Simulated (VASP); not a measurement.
# Run report: BP, geometry relaxation

BP (F-43m, 2 atoms in the cell), set up with Kohn-Sham DFT of a periodic cell, LDA with D3(BJ), VASP PAW LDA potentials, gw, light (VASP 6.6.1).

The structure derives from an entry of the Crystallography Open Database. The geometry was changed: volume scaled by 1.04.

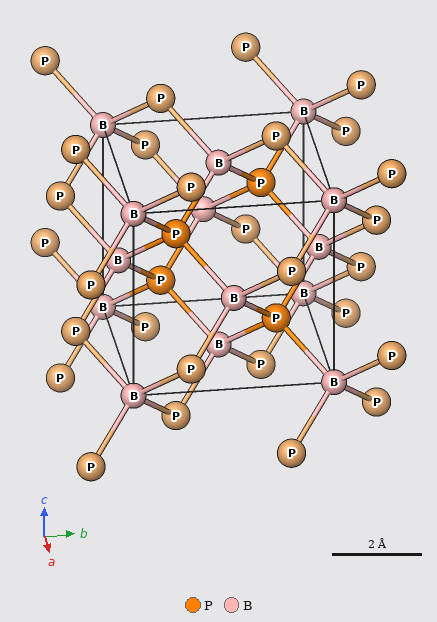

*The structure as given in the input (ball-and-stick view of the cell 4 times as large as that of the calculation, set on its symmetry axes, seen at an oblique angle; neighbours outside the cell are drawn fainter).*

Near neighbours in the crystal (not all of them lie inside the picture): P has 4 B at 1.99 Å; B has 4 P at 1.99 Å.

**INCAR**
```
PREC     = Accurate       # precision mode
ENCUT    = 350            # plane-wave cutoff, eV
EDIFF    = 1E-6           # SCF threshold, eV
ISMEAR   = -1             # smearing method
SIGMA    = 0.05           # smearing width, eV
LREAL    = F              # projectors in reciprocal space
LASPH    = T              # aspherical terms in the spheres
NELM     = 100            # most SCF steps
ALGO     = Normal         # electronic algorithm
ISIF     = 3              # what is computed and relaxed
LWAVE    = F              # write WAVECAR
LCHARG   = F              # write CHGCAR
GGA      = CA             # functional
IVDW     = 12             # dispersion correction
IBRION   = 2              # ionic algorithm
NSW      = 60             # ionic steps
EDIFFG   = -0.02          # ionic threshold
POTIM    = 0.2            # step
ISYM     = 3
```

**KPOINTS**
```
regular mesh
0
Gamma
  10 10 10
```

**POSCAR**
```
BP
3.2511
    0.000000000000      0.707101807788      0.707101807788
    0.707101807788      0.000000000000      0.707101807788
    0.707101807788      0.707101807788      0.000000000000
P B
1 1
Direct
    0.7500000000      0.7500000000      0.7500000000
    0.0000000000      0.0000000000      0.0000000000
```

Run on 1 thread of Intel Xeon (Sapphire Rapids), 256 GiB of memory available, shared host.

Run as:
```bash
cat potpaw_LDA.64/P_GW/POTCAR potpaw_LDA.64/B_GW/POTCAR > POTCAR
mpirun -np 1 vasp_std > vasp.out
```

**Parts of OUTCAR**
```
PREC = Accurate
   ENCUT = 350
   EDIFF = 1E-6
   ISMEAR = -1
   LREAL = F
   LASPH = T
   NELM = 100
   ISIF = 3
   GGA = CA
   IVDW = 12
   IBRION = 2
   NSW = 60
   EDIFFG = -0.02
   POTIM = 0.2
   ISYM = 3
```

**Outcome**

```json
{"quantity": "outcome", "value": "refused by the program"}
{"quantity": "space group (tolerance 0.01 Å)", "value": "F-43m (216)"}
```

Settings noted for this run: IBRION set to 2; POTIM set to 0.2; ISYM set to 3; ENCUT set to 350. The program refused the input: “Unsupported xc functional, please specify VDW_S6, VDW_S8, VDW_A1 and VDW_A2 in the INCAR file. ---->  I REFUSE TO CONTINUE WITH THIS SICK JOB ... BYE!!! <----”

The LDA+D3(BJ) cell relaxation behind this (2 atoms in its input) lasted 0.6 s of wall time on one MPI rank of Intel Xeon Platinum 8488C (Sapphire Rapids). The machine was shared with other jobs.
